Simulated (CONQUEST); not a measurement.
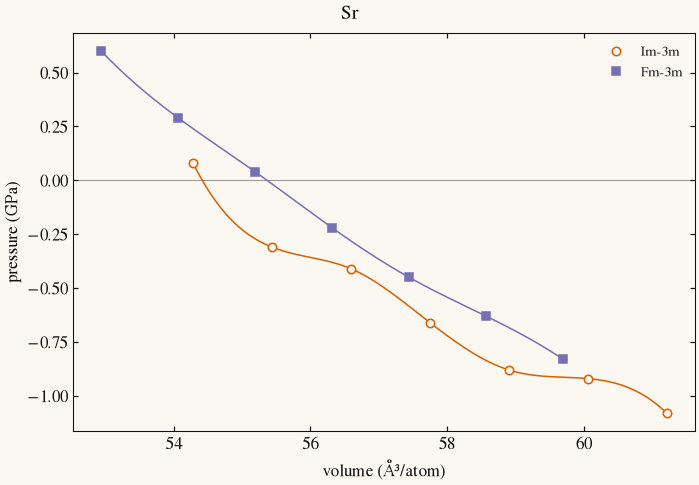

The figure shows the pressure against volume, with one curve for each structure, for Sr.

Calculation (CONQUEST 1.3): DFT in numerical atomic orbitals with pseudopotentials, no spin polarisation; energies at scaled volumes of the given cell, shape and fractions fixed, counted from the fit's minimum, third-order Birch-Murnaghan fit. Level: PBE.

- occupations: Fermi–Dirac
- smearing width: 0.05 eV
- potentials: PseudoDojo NC PBE

Settings that differ: Im-3m: k mesh 6×6×6; Fm-3m: k mesh 6×6×5.

Give the values behind the plot as a table.

Im-3m:
```
volume (Å³/atom)  pressure (GPa)
           54.29            0.08
           55.44           -0.31
           56.60           -0.41
           57.75           -0.66
           58.91           -0.88
           60.06           -0.92
           61.22           -1.08
```

Fm-3m:
```
volume (Å³/atom)  pressure (GPa)
           52.94            0.60
           54.07            0.29
           55.19            0.04
           56.32           -0.22
           57.45           -0.45
           58.57           -0.63
           59.70           -0.83
```

Caveats: the fit and the printed pressures may not fully agree, or the minimum may lie near the end of the range (Im-3m).

Of two timed runs behind this (PBE equation of state), the shorter needed 4 min of wall time and the longer 7.5 min, on one thread of Intel Xeon Platinum 8175M (Skylake/Cascade Lake) or Intel Xeon at 2.6 GHz (Ice Lake). The hosts were shared with other jobs.
